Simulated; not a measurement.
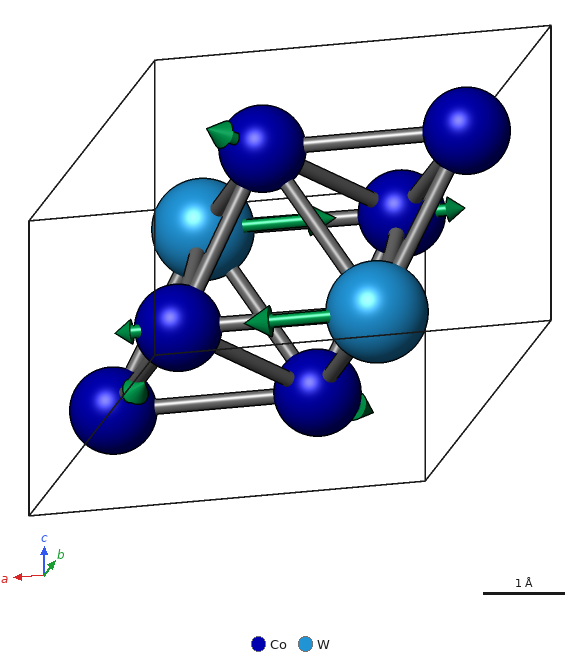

Lattice vibrations of a crystal of Co3W, space group P6₃/mmc (No. 194), at the zone centre. The optical levels lie at 113 (×2), 120, 190, 202 (×2), 203, 217 (×2), 221 (×2), 270, 276 (×2), 282 (×2), 286 (×2), 299, 308, 311 cm⁻¹. One mode is drawn. The green arrows are the displacements of the atoms (eigenvector over the root of the mass), of arbitrary overall length and sign. Style: ball-and-stick. Shown: the cell of the calculation, from a free direction.

The calculation used DFT LDA, scalar-relativistic, plane waves, PAW. Settings: plane-wave cutoff 420 eV; k-point mesh 12 × 12 × 10; occupations fermi dirac; smearing width 0.15 eV; no spin polarisation.

The frequencies depend somewhat on the k-mesh and the smearing.

**Which of these frequencies is the drawn mode's?**

The level at 113 cm⁻¹. This is the E₂g mode (doubly degenerate; one member of the set is drawn), the lowest optical level, Raman-active by symmetry. Atoms of one kind move against one another, with no net shift of any sublattice; the kinetic energy is shared as W 88 %, Co 12 %.

Limits of the set-up: an element that often carries a moment was run without spin polarisation.

Run time: the LDA phonon run behind this needed 4 min (wall time) on 4 threads of virtual AMD Turin (Zen 5), with a peak memory of 5.4 GiB. The command was `dft run input.yaml --threads 4 --pin off --max-ram 12288MiB --backend cpu --events-out ev --progress --plain --runs-dir out`. The host was shared, and the program was a development build.
